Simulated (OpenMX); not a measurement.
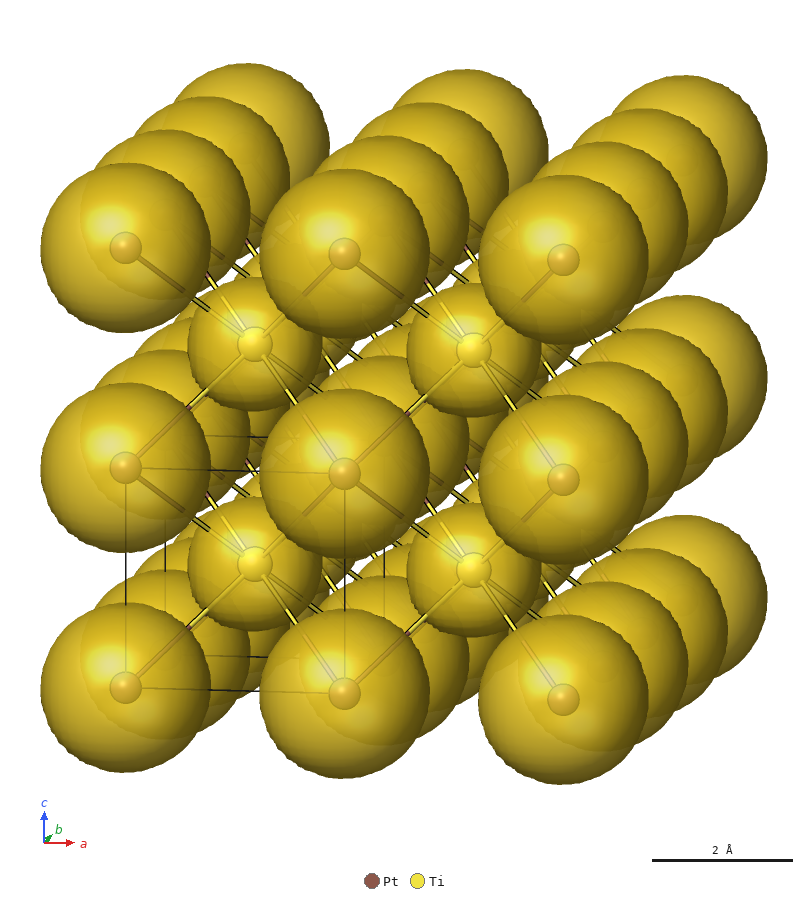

Figure. TiPt. Isosurface of the valence charge density (pseudo) at 0.4 e/Å³ (yellow), seen at an oblique angle. Sticks mark near contacts.

Space group Pm-3m.

The calculation used OpenMX, Kohn-Sham DFT of a periodic cell, PBE, OpenMX 2013 PBE set.

In a pseudopotential calculation such maps are meaningful between the atoms, not at the nuclei.

```xyz
2
Lattice="3.1920 0.0000 0.0000 0.0000 3.1920 0.0000 0.0000 0.0000 3.1920" Properties=species:S:1:pos:R:3 pbc="T T T"
Pt    0.0000    0.0000    0.0000
Ti    1.5960    1.5960    1.5960
```

> What does this surface tell about the bonding?

At this value the density breaks into separate islands; it holds about 80 % of the electrons treated as valence. It bridges none of the near contacts. It is pinched off along the sampled Ti–Pt (2.76 Å) contacts. On the grid the lowest density along these lines, outside the cores, is 0.27 e/Å³ (Ti–Pt, 2.76 Å).

Time and hardware: the PBE single point behind this (2 atoms in its input) took 4.6 min of wall time on one thread of Intel Xeon 6975P-C (Granite Rapids). Command: `openmx TiPt.dat -nt 1 > TiPt.std`. The host was shared, so the time is rough.
